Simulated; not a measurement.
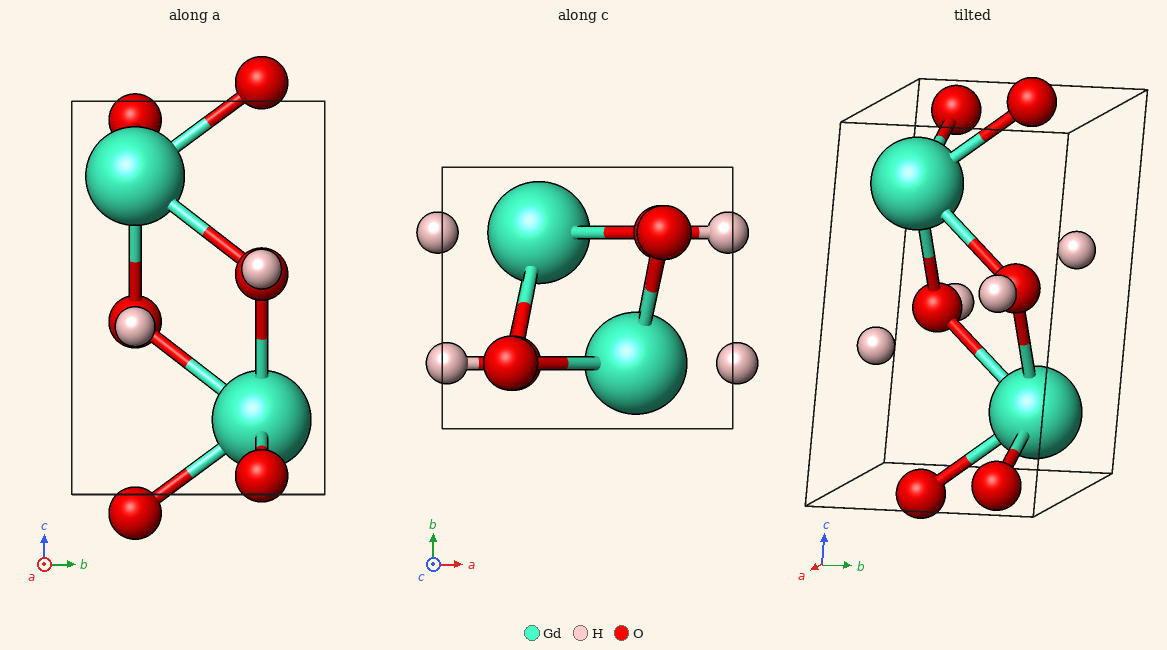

Ball-and-stick drawing of the structure, looking along the a axis, along the c axis and slightly off an axis. The conventional unit cell is outlined; an atom on or near a face, edge or corner is repeated at each equivalent position.

### What composition does the cell have?

GdHO₂. The cell holds 2 Gd, 2 H, 4 O, counting shared atoms by their share.

### Which Bravais lattice does it have?

Primitive monoclinic.

### How many neighbours does H have, and of what kind?

One O.

### Does the bonding give isolated units, chains, sheets or a framework?

The bonds build a three-dimensional framework.

Its origin is a structure listed in the Materials Project. Earlier steps of the study, as a rule a relaxation of our own, may have changed the cell and positions, so they can lie some per cent off the listed ones. It went into a calculation with the program.

The run behind this (8 atoms in its input, 2 SCF iterations) took 6.2 s on 8 threads of Intel Xeon 6975P-C (Granite Rapids), with a peak memory of 1.1 GiB. The host was shared, and the program was a development build.
